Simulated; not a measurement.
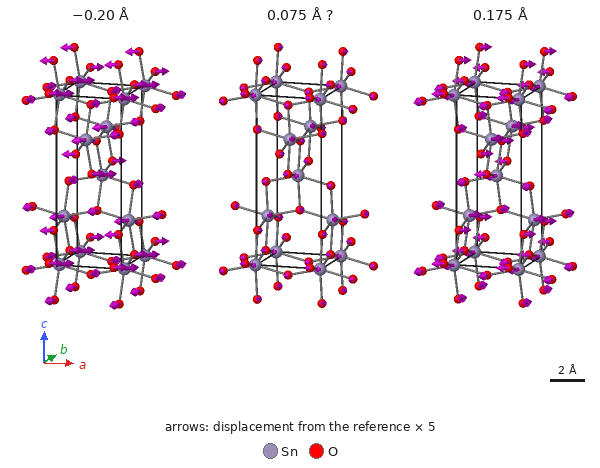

A crystal of SnO₂ (I4_1/amd): a normal mode at the zone centre (one arbitrary combination within a set of 2 degenerate modes) is frozen in with the cell fixed, the amplitude being the largest displacement of an atom. A ball-and-stick model of the conventional cell (2 times the calculation's cell), seen slightly off an axis. Purple arrows: displacements from the reference. Lengths and directions refer to the drawn axes.

Computed with DFT r2SCAN, scalar-relativistic, plane waves, PAW. Settings: plane-wave cutoff 500 eV; k-point mesh 10 × 10 × 10; occupations gaussian; smearing width 0.05 eV; no spin polarisation. Energies (free energies at the smearing named) are counted from the relaxed crystal.

| largest displacement (Å) | ΔE (meV/cell) |
| --- | --- |
| −0.200 | 502 |
| −0.100 | 124 |
| 0.000 | 0 |
| 0.025 | 8 |
| 0.050 | 31 |
| 0.075 | ? |
| 0.125 | 194 |
| 0.150 | 280 |
| 0.175 | 383 |

Question: One row is withheld. What is its energy?

Answer: A straight line between the two neighbours gives 85 meV/cell. A cubic through the four nearest rows (0.025, 0.050, 0.125, 0.150) gives, with Lagrange weights, (−0.3000)(8) + (1.0000)(31) + (0.5000)(194) + (−0.2000)(280) = 70 meV/cell. The calculation gives 70 meV/cell, so the cubic is right to the digits shown and the straight line 15 meV/cell too high, as the curve bends upwards here.

The whole profile:

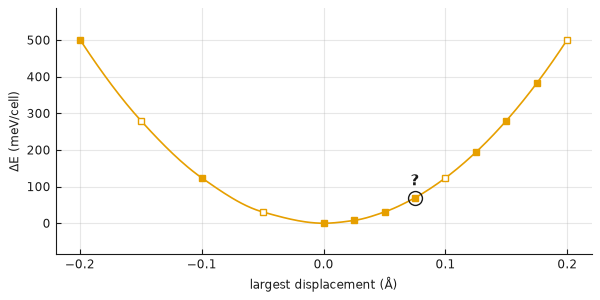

Wall times, where recorded: r2SCAN single point (9 runs, 6 atoms), 15 to 28 s each; r2SCAN phonon run, 5.6 min. They ran on 2 threads of Arm Neoverse V2 or Intel Xeon 6975P-C (Granite Rapids). Launch command: `dft run input.yaml --threads 2 --pin off --max-ram 5120MiB --backend cpu --events-out ev --progress --plain --runs-dir out`. Each time covers all that its run computed. The hosts were shared, and the program was a development build.
